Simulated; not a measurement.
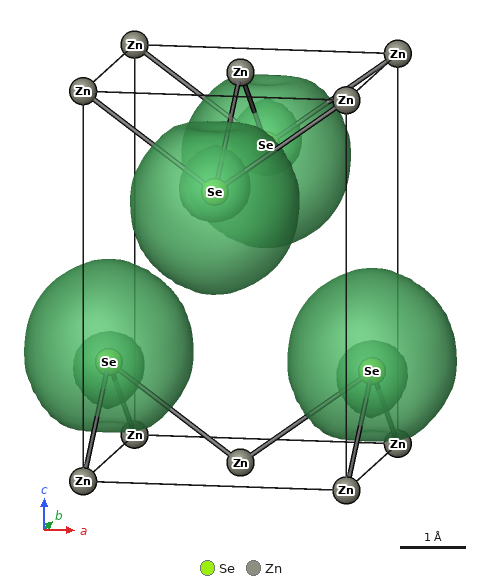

Figure. ZnSe. Isosurface of the ELF at 0.65 (green), seen slightly off an axis. Core shells and regions of very low density are left out. Sticks mark near contacts.

Space group P4/nmm; a structure from a database of computed crystals, not necessarily the ambient phase; not relaxed (largest force 0.4 eV/Å).

Theory: Kohn-Sham DFT of a periodic cell, PBE, built-in PAW.

In a PAW calculation such maps are meaningful between the atoms, not at the nuclei.

Input

```
crystal:
  lattice:
    - [4.1617569094, 0.0, 0.0]
    - [0.0, 4.1617569094, 0.0]
    - [0.0, 0.0, 6.150232187]
  atoms:
    - { symbol: Se, position: [0.5, 0.0, 0.75372] }
    - { symbol: Se, position: [0.0, 0.5, 0.24628] }
    - { symbol: Zn, position: [0.5, 0.5, 0.0] }
    - { symbol: Zn, position: [0.0, 0.0, 0.0] }
hamiltonian:
  xc: pbe
  pseudopotentials: { kind: paw }
kpoints:
  mp_grid: { grid: [7, 7, 5] }
scf:
  occupations: { method: fermi_dirac, width: 0.05 }
output:
  forces: true
  stress: true
  eigenvalues: true
  write_density: true
  write_potential: true
  elf: true
  volumetric_format: npy
```

Command:

```sh
dft run input.yaml --threads 2 --pin off --max-ram 5120MiB --backend cpu --events-out ev --progress --plain --runs-dir out
```

Below, planes, directions and counts refer to the conventional cell (a = 4.16 Å, b = 4.16 Å, c = 6.15 Å, α = 90.00°, β = 90.00°, γ = 90.00°).

Identify the bonds, lone pairs and shells in this picture.

The ELF exceeds this value in two regions wrapped around Se (the valence shell of each), counted in one cell of 4 atoms. Regions shared between cells count once. Along the contacts the grid gives the following. Zn–Se (2.57 Å): the ELF is about 0.55 at the midpoint.

Does the calculation make it a metal, or give it a gap?

It is gapped, with a Kohn–Sham gap of 1.9 eV on the k-point mesh (the band edges may lie off the mesh, which would make the gap smaller).

Time and hardware: the PBE single point behind this (4 atoms in its input) took 8.2 s of wall time on 2 threads of Intel Xeon at 2.5 GHz (Skylake/Cascade Lake), with a peak memory of 0.45 GiB. The host was shared with other jobs. The program was a development build.
